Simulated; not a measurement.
# TiSi$_{2}$: a changed input and its effect

System: TiSi$_{2}$ (Fddd, 6 atoms in the cell).
Method of the first run: DFT PBE, scalar-relativistic, plane waves, PAW, no spin polarisation.

The structure derives from an entry of the Crystallography Open Database. Text and figures count atoms from 1; the logs count them from 0 in places.

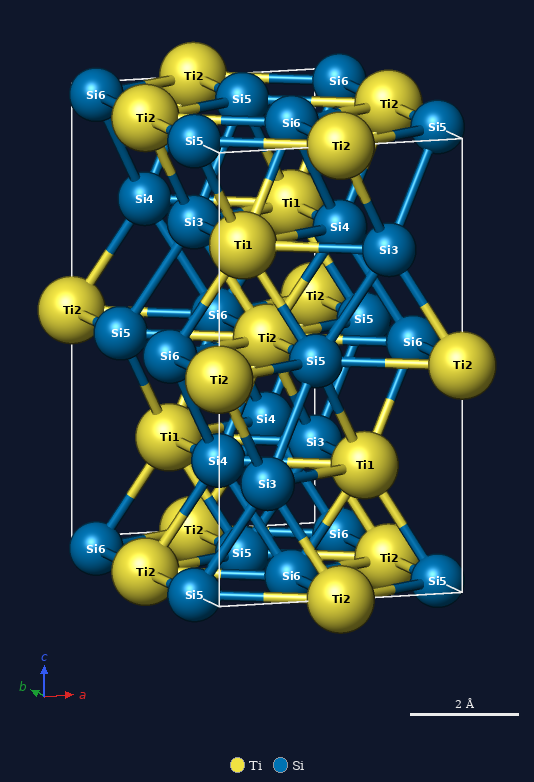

Figure 1. The input geometry (ball-and-stick view of the cell 4 times as large as that of the calculation, set on its symmetry axes, seen slightly off an axis; atoms are numbered from 1 in the order of the input). An atom can appear more than once, as a periodic image.

### Input, the first run
```yaml
crystal:
  lattice:
    - [0.0, 4.118, 4.2615]
    - [2.3865, 0.0, 4.2615]
    - [2.3865, 4.118, 0.0]
  atoms:
    - { symbol: Ti, position: [0.75, 0.75, 0.75] }
    - { symbol: Ti, position: [0.5, 0.5, 0.5] }
    - { symbol: Si, position: [0.083, 0.417, 0.083] }
    - { symbol: Si, position: [0.417, 0.083, 0.417] }
    - { symbol: Si, position: [0.167, 0.833, 0.167] }
    - { symbol: Si, position: [0.833, 0.167, 0.833] }
basis:
  ecutwfc: 420
kpoints:
  mp_grid: { grid: [6, 6, 6] }
hamiltonian:
  xc: pbe
scf:
  occupations: { method: gaussian, width: 0.1 }
output:
  forces: true
  stress: true
  eigenvalues: true
```

Command:
```bash
dft run input.yaml --threads 1 --pin off --max-ram 2560MiB --backend cpu --events-out ev --progress --plain --runs-dir out
```

Hardware: 1 thread of Intel Xeon @ 2.50GHz (Skylake/Cascade Lake), 192 GiB of memory available, shared host.

### Output, shortened to warnings, some set-up lines, iterations and results (the first run)
```
Basis set: ecut = 420 eV, 1617 PW (Γ), exchange–correlation on 80×72×64 points (8 copies of the dense FFT grid, shifted against one another)
Symmetry: 8 space group operations
k-points: 46 of 216
Initial density: superposition of atomic densities (neutral atoms: chi_scale 0, normalization atom), corrected by the library's trained network
[...]
SCF iter   1: F=—  HF=-7545.937706 eV  |F-HF|=—  |Δ(HF+E_count)|=         —  Δρ=4.19e-3  dr2=2.12e-2  ethr=1.77e-3  ⟨swp⟩=6.1  Hψ=5924  notcnv=0
SCF iter   2: F=—  HF=-7545.935380 eV  |F-HF|=—  |Δ(HF+E_count)|=   2.33e-3  Δρ=2.08e-3  dr2=4.67e-3  ethr=5.30e-5  ⟨swp⟩=1.1  Hψ=1570  notcnv=0
SCF iter   3: F=—  HF=-7545.934860 eV  |F-HF|=—  |Δ(HF+E_count)|=   5.21e-4  Δρ=5.64e-4  dr2=3.73e-4  ethr=1.17e-5  ⟨swp⟩=2.3  Hψ=1559  notcnv=0
SCF iter   4: F=—  HF=-7545.934789 eV  |F-HF|=—  |Δ(HF+E_count)|=   7.06e-5  Δρ=1.00e-4  dr2=7.36e-6  ethr=9.32e-7  ⟨swp⟩=2.0  Hψ=1624  notcnv=0
SCF iter   5: F=—  HF=-7545.934791 eV  |F-HF|=—  |Δ(HF+E_count)|=   1.89e-6  Δρ=1.76e-5  dr2=1.84e-7  ethr=1.84e-8  ⟨swp⟩=2.0  Hψ=1593  notcnv=0
SCF iter   6: F=-7545.934791 eV  HF=-7545.934791 eV  |F-HF|=1.78e-9  |Δ(HF+E_count)|=   1.56e-8  Δρ=2.01e-6  dr2=3.53e-9  ethr=2.50e-10  ⟨swp⟩=8.2  Hψ=4986  notcnv=0
SCF 1 converged in 6 iterations: F = -7545.934791 eV  dr2 = 3.53e-9
SCF converged after 6 iterations
Free energy (F): -7545.934791 eV
Harris-Foulkes:  -7545.934791 eV  (|F-HF|=1.78e-9)
Internal energy: -7545.925564 eV  (E = F + TS)
E sigma→0 (E₀):  -7545.930178 eV
Entropy (-TS):   -0.009227 eV (-1.538 meV/atom)
Fermi energy:    12.746128 eV
--- Per-component energies (eV) ---
  E_band       = -212.352400
  E_kinetic    = 720.248414
  E_local      = -2028.137364  (includes V_loc(G=0)·N_el)
  E_nonlocal   = 117.087505
  E_hartree    = 886.247811
  E_xc         = -423.767902
  E_vxc        = -441.887440  (∫ρ·V_xc dr)
  E_paw        = -4146.254973  (= ΣΔE_a)
  E_vpaw       = -352.157175  (= ΣTr[D̂ρ^β])
  E_aug_tail   = 0.000236  (compensation charges beyond the density's cutoff)
  E_ewald      = -2671.349290
  E_smearing   = -0.009227  (= −TS)
  E_closure    = 0.000000  (closes the sum)
  Σ components = -7545.934791   (vs F -7545.934791, Δ=0.00e0)
--- Forces (eV/Å), atoms counted from 1 ---
  atom   1  Ti     0.00000000     0.00000000     0.00000000
  atom   2  Ti     0.00000000     0.00000000     0.00000000
  atom   3  Si     0.00000000     0.16681225     0.00000000
  atom   4  Si     0.00000000    -0.16681225     0.00000000
  atom   5  Si     0.00000000    -0.16681225     0.00000000
  atom   6  Si     0.00000000     0.16681225     0.00000000
  max |Σ_I F_I| component: 2.78e-17 eV/Å
--- Stress (GPa, compression-positive) ---
        3.149767       0.000000       0.000000
        0.000000       2.263476       0.000000
        0.000000       0.000000       1.341964
  P = ⅓ Tr σ = 2.2517 GPa (22.517 kbar)
```

The input of the second run differs as follows (lines with − go, lines with + come):
```diff
-    - [0.0, 4.118, 4.2615]
-    - [2.3865, 0.0, 4.2615]
-    - [2.3865, 4.118, 0.0]
+    - [0.0, 3.7533445275, 3.9955063706]
+    - [2.2063943022, 0.0, 3.9955063706]
+    - [2.2063943022, 3.7533445275, 0.0]
-    - { symbol: Si, position: [0.083, 0.417, 0.083] }
-    - { symbol: Si, position: [0.417, 0.083, 0.417] }
-    - { symbol: Si, position: [0.167, 0.833, 0.167] }
-    - { symbol: Si, position: [0.833, 0.167, 0.833] }
+    - { symbol: Si, position: [0.0855641034, 0.4144358966, 0.0855641034] }
+    - { symbol: Si, position: [0.4144358966, 0.0855641034, 0.4144358966] }
+    - { symbol: Si, position: [0.1644358966, 0.8355641034, 0.1644358966] }
+    - { symbol: Si, position: [0.8355641034, 0.1644358966, 0.8355641034] }
-  mp_grid: { grid: [6, 6, 6] }
+  mp_grid: { grid: [10, 10, 10] }
+  n_extra_bands: 32
```

What does this change do to the results?

With the same functional and potentials, the second run lies 474.7 meV per atom higher (other lines of the input change too). The pressure goes from 2.25 to 60.00 GPa. The largest force goes from 0.167 to 0.007 eV/Å. The volume per atom goes from 13.96 to 11.03 Å³. The number of SCF iterations is the same. The irreducible k-points go from 46 to 171. The plane waves at Γ go from 1617 to 1299. On the same kind of shared host the second run took about 3.3 times as long.

### Output, shortened to warnings, some set-up lines, iterations and results (the second run)
```
Basis set: ecut = 420 eV, 1299 PW (Γ), exchange–correlation on 80×64×60 points (8 copies of the dense FFT grid, shifted against one another)
Symmetry: 8 space group operations
k-points: 171 of 1000
Initial density: superposition of atomic densities (neutral atoms: chi_scale 0, normalization atom), corrected by the library's trained network
[...]
SCF iter   1: F=—  HF=-7543.090645 eV  |F-HF|=—  |Δ(HF+E_count)|=         —  Δρ=5.01e-3  dr2=2.09e-2  ethr=1.77e-3  ⟨swp⟩=5.0  Hψ=38623  notcnv=0  defer=2597
SCF iter   2: F=—  HF=-7543.088162 eV  |F-HF|=—  |Δ(HF+E_count)|=   2.48e-3  Δρ=2.96e-3  dr2=7.00e-3  ethr=5.22e-5  ⟨swp⟩=1.0  Hψ=10260  notcnv=0  defer=2815
SCF iter   3: F=—  HF=-7543.086692 eV  |F-HF|=—  |Δ(HF+E_count)|=   1.47e-3  Δρ=2.91e-4  dr2=7.89e-5  ethr=1.75e-5  ⟨swp⟩=2.0  Hψ=6416  notcnv=0  defer=2815
SCF iter   4: F=—  HF=-7543.086671 eV  |F-HF|=—  |Δ(HF+E_count)|=   2.10e-5  Δρ=9.95e-5  dr2=6.40e-6  ethr=1.97e-7  ⟨swp⟩=2.2  Hψ=6617  notcnv=0  defer=2815
SCF iter   5: F=—  HF=-7543.086670 eV  |F-HF|=—  |Δ(HF+E_count)|=   7.66e-7  Δρ=1.42e-5  dr2=1.91e-7  ethr=1.60e-8  ⟨swp⟩=2.3  Hψ=5894  notcnv=0  defer=2815
SCF iter   6: F=-7543.086670 eV  HF=-7543.086670 eV  |F-HF|=3.80e-9  |Δ(HF+E_count)|=   3.83e-8  Δρ=2.19e-6  dr2=5.06e-9  ethr=2.50e-10  ⟨swp⟩=11.3  Hψ=48034  notcnv=0
SCF 1 converged in 6 iterations: F = -7543.086670 eV  dr2 = 5.06e-9
SCF converged after 6 iterations
Free energy (F): -7543.086670 eV
Harris-Foulkes:  -7543.086670 eV  (|F-HF|=3.80e-9)
Internal energy: -7543.077359 eV  (E = F + TS)
E sigma→0 (E₀):  -7543.082014 eV
Entropy (-TS):   -0.009311 eV (-1.552 meV/atom)
Fermi energy:    16.420576 eV
--- Per-component energies (eV) ---
  E_band       = -61.035868
  E_kinetic    = 761.512853
  E_local      = -1766.159949  (includes V_loc(G=0)·N_el)
  E_nonlocal   = 124.210589
  E_hartree    = 819.449665
  E_xc         = -438.288920
  E_vxc        = -461.118144  (∫ρ·V_xc dr)
  E_paw        = -4151.131081  (= ΣΔE_a)
  E_vpaw       = -358.378033  (= ΣTr[D̂ρ^β])
  E_aug_tail   = 0.000263  (compensation charges beyond the density's cutoff)
  E_ewald      = -2892.670778
  E_smearing   = -0.009311  (= −TS)
  E_closure    = -0.000000  (closes the sum)
  Σ components = -7543.086670   (vs F -7543.086670, Δ=0.00e0)
--- Forces (eV/Å), atoms counted from 1 ---
  atom   1  Ti    -0.00000000     0.00000000     0.00000000
  atom   2  Ti     0.00000000    -0.00000000     0.00000000
  atom   3  Si     0.00000000    -0.00743263     0.00000000
  atom   4  Si    -0.00000000     0.00743263     0.00000000
  atom   5  Si    -0.00000000     0.00743263     0.00000000
  atom   6  Si     0.00000000    -0.00743263     0.00000000
  max |Σ_I F_I| component: 0.00e0 eV/Å
--- Stress (GPa, compression-positive) ---
       60.007451       0.000000      -0.000000
        0.000000      59.994775       0.000000
       -0.000000       0.000000      59.985733
  P = ⅓ Tr σ = 59.9960 GPa (599.960 kbar)
```

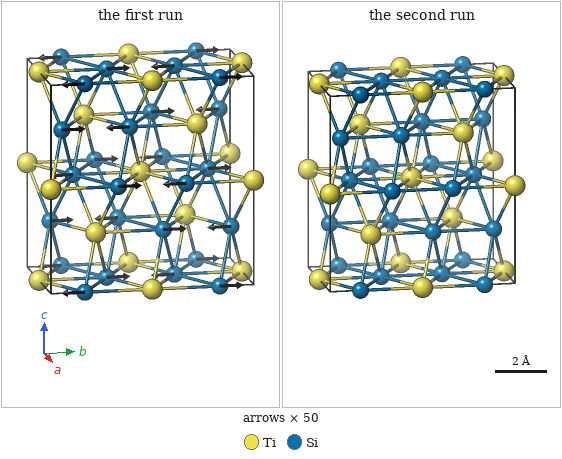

Figure 2. The two input geometries at one scale (ball-and-stick view of the cell 4 times as large as that of the calculation, set on its symmetry axes, seen slightly off an axis). The black arrows on the first give the shifts of the atoms relative to the cell, magnified 50 times. The largest moves relative to the cell, 0.019 Å, are those of Si atoms. Ti stays in place. Cell: a 4.773 → 4.413 Å (−7.5 %), b 8.236 → 7.507 Å (−8.9 %), c 8.523 → 7.991 Å (−6.2 %). Volume −21.0 %. Among the contacts that change: Si–Si 2.751 → 2.469 Å, Si–Ti 2.754 → 2.528 Å, Si–Si 2.750 → 2.553 Å, Si–Si 2.538 → 2.358 Å.

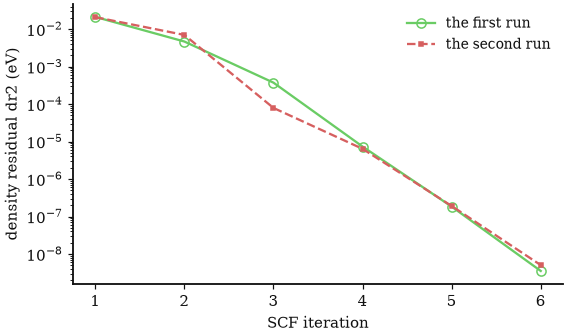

Figure 3. Convergence of the two runs: density residual dr2 against the SCF iteration. The first run takes 6 iterations in all, and the second run takes 6.

### The two runs side by side

| quantity | the first run | the second run |
| --- | --- | --- |
| outcome | converged | converged |
| free energy per atom (eV) | −1257.6558 | −1257.1811 |
| energy per atom, smearing taken to zero (eV) | −1257.6550 | −1257.1803 |
| gap on the mesh (eV) | 0.00 | 0.00 |
| pressure (GPa) | 2.25 | 60.00 |
| volume per atom (Å³) | 13.96 | 11.03 |
| largest force (eV/Å) | 0.167 | 0.007 |
| SCF iterations | 6 | 6 |
| irreducible k-points | 46 | 171 |
| plane waves at Γ | 1617 | 1299 |
| wall time (shared host) | 7.3 s | 24 s |

For the second run: The cell is under a pressure of 60 GPa at this level, so it is not at its equilibrium volume.
